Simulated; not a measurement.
**Cu2O: density, localisation and related maps**

The calculation's input:

```
crystal:
  lattice:
    - [-4.222607474, -4.222607474, 4.222607474]
    - [0.0, 8.445214948, 4.222607474]
    - [-4.222607474, 0.0, -8.445214948]
  atoms:
    - { symbol: Cu, position: [0.3214285714, 0.2857142857, 0.4285714286] }
    - { symbol: Cu, position: [0.6071428571, 0.4285714286, 0.1428571429] }
    - { symbol: Cu, position: [0.8928571429, 0.5714285714, 0.8571428571] }
    - { symbol: Cu, position: [0.1785714286, 0.7142857143, 0.5714285714] }
    - { symbol: Cu, position: [0.4642857143, 0.8571428571, 0.2857142857] }
    - { symbol: Cu, position: [0.75, 0.0, 1.0] }
    - { symbol: Cu, position: [0.0357142857, 0.1428571429, 0.7142857143] }
    - { symbol: Cu, position: [0.8928571429, 0.0714285714, 0.3571428571] }
    - { symbol: Cu, position: [0.1785714286, 0.2142857143, 0.0714285714] }
    - { symbol: Cu, position: [0.4642857143, 0.3571428571, 0.7857142857] }
    - { symbol: Cu, position: [0.75, 0.5, 0.5] }
    - { symbol: Cu, position: [0.0357142857, 0.6428571429, 0.2142857143] }
    - { symbol: Cu, position: [0.3214285714, 0.7857142857, 0.9285714286] }
    - { symbol: Cu, position: [0.6071428571, 0.9285714286, 0.6428571429] }
    - { symbol: Cu, position: [0.1071428571, 0.4285714286, 0.6428571429] }
    - { symbol: Cu, position: [0.3928571429, 0.5714285714, 0.3571428571] }
    - { symbol: Cu, position: [0.6785714286, 0.7142857143, 0.0714285714] }
    - { symbol: Cu, position: [0.9642857143, 0.8571428571, 0.7857142857] }
    - { symbol: Cu, position: [0.25, 0.0, 0.5] }
    - { symbol: Cu, position: [0.5357142857, 0.1428571429, 0.2142857143] }
    - { symbol: Cu, position: [0.8214285714, 0.2857142857, 0.9285714286] }
    - { symbol: Cu, position: [0.9642857143, 0.3571428571, 0.2857142857] }
    - { symbol: Cu, position: [0.25, 0.5, 0.0] }
    - { symbol: Cu, position: [0.5357142857, 0.6428571429, 0.7142857143] }
    - { symbol: Cu, position: [0.8214285714, 0.7857142857, 0.4285714286] }
    - { symbol: Cu, position: [0.1071428571, 0.9285714286, 0.1428571429] }
    - { symbol: Cu, position: [0.3928571429, 0.0714285714, 0.8571428571] }
    - { symbol: Cu, position: [0.6785714286, 0.2142857143, 0.5714285714] }
    - { symbol: O, position: [0.0714285714, 0.2857142857, 0.4285714286] }
    - { symbol: O, position: [0.3571428571, 0.4285714286, 0.1428571429] }
    - { symbol: O, position: [0.6428571429, 0.5714285714, 0.8571428571] }
    - { symbol: O, position: [0.9285714286, 0.7142857143, 0.5714285714] }
    - { symbol: O, position: [0.2142857143, 0.8571428571, 0.2857142857] }
    - { symbol: O, position: [0.5, 0.0, 0.0] }
    - { symbol: O, position: [0.7857142857, 0.1428571429, 0.7142857143] }
    - { symbol: O, position: [0.4285714286, 0.7142857143, 0.5714285714] }
    - { symbol: O, position: [0.7142857143, 0.8571428571, 0.2857142857] }
    - { symbol: O, position: [0.0, 0.0, 0.0] }
    - { symbol: O, position: [0.2857142857, 0.1428571429, 0.7142857143] }
    - { symbol: O, position: [0.5714285714, 0.2857142857, 0.4285714286] }
    - { symbol: O, position: [0.8571428571, 0.4285714286, 0.1428571429] }
    - { symbol: O, position: [0.1428571429, 0.5714285714, 0.8571428571] }
basis:
  ecutwfc: 420
  xc_grid: 2
kpoints:
  mp_grid: { grid: [3, 3, 3], shift: [0.0, 0.0, 0.0] }
hamiltonian:
  xc: pbesol
scf:
  occupations: { method: gaussian, width: 0.01 }
output:
  forces: true
  stress: true
  eigenvalues: true
  write_density: true
  write_potential: true
  elf: true
  volumetric_format: npy
```

Launched as:

```sh
dft run input.yaml --threads 4 --pin off --max-ram 8192MiB --backend cpu --events-out ev --progress --plain --runs-dir out
```

Space group Pn-3m; a structure from a database of computed crystals, not necessarily the ambient phase; computed without spin polarisation.

Computed with an electronic-structure code, DFT PBEsol, scalar-relativistic, plane waves, PAW.

In a PAW calculation such maps are meaningful between the atoms, not at the nuclei.

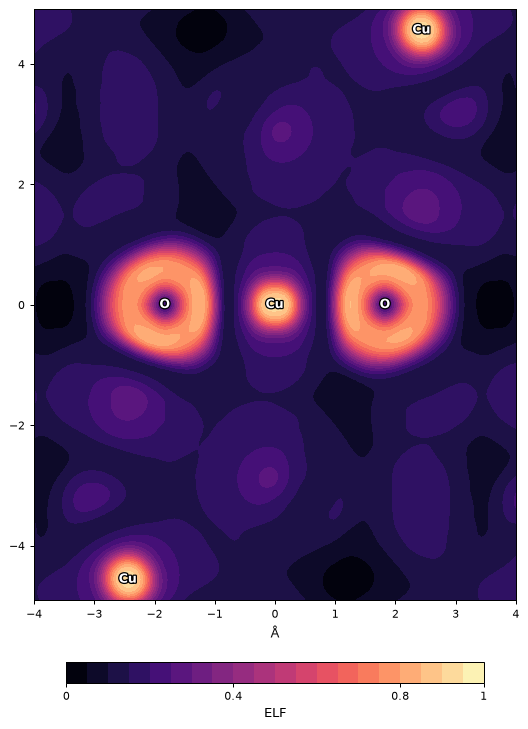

Figure 1. ELF on the (010) plane of the calculation cell.

Q: What do the fields say about this system?

A:
- Atoms in the plane: Cu and O.
- Atoms just off the plane (Cu, 0.6 Å away) can leave unmarked features too.
- Cu–O (1.83 Å): the ELF peaks at about 0.85 in the valence shell of O, 0.6 Å from its nucleus, and is about 0.25 at the midpoint: no localised pair shows between them.
- The features right at Cu lie inside the PAW spheres, where the map follows smoothed inner orbitals and isn't to be read closely.

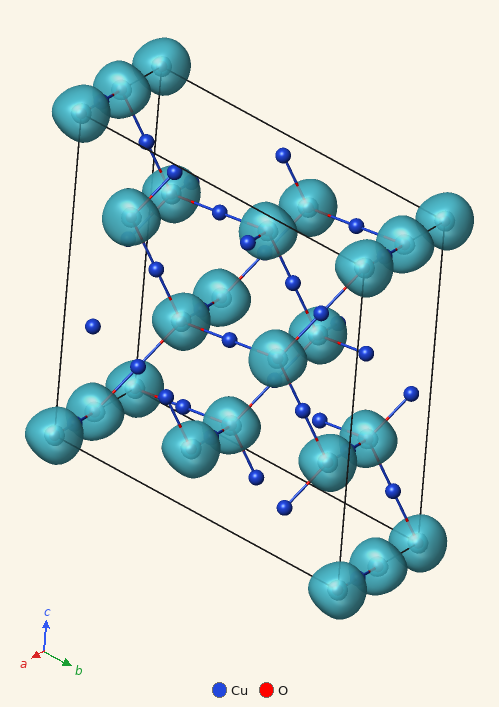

Figure 2. Isosurface of the electron localisation function at 0.6 (cyan), seen slightly off an axis. Core shells and regions of very low density are left out. Sticks mark near contacts.

Q: What do the ELF domains correspond to?

A: The ELF exceeds this value in 14 regions wrapped around O (the valence shell of each), counted in one cell of 42 atoms. Any copies at cell faces, edges or corners count once.

Q: Does the calculation make it a metal, or give it a gap?

A: It is gapped, with a Kohn–Sham gap of 0.56 eV on the k-point mesh (the band edges may lie off the mesh, which would make the gap smaller).

Time and hardware: the PBEsol single point behind this (42 atoms in its input) took 49 s (wall time) on 4 threads of Arm Neoverse V2, with a peak memory of 3.7 GiB. The host was shared with other jobs. The program was a development build.
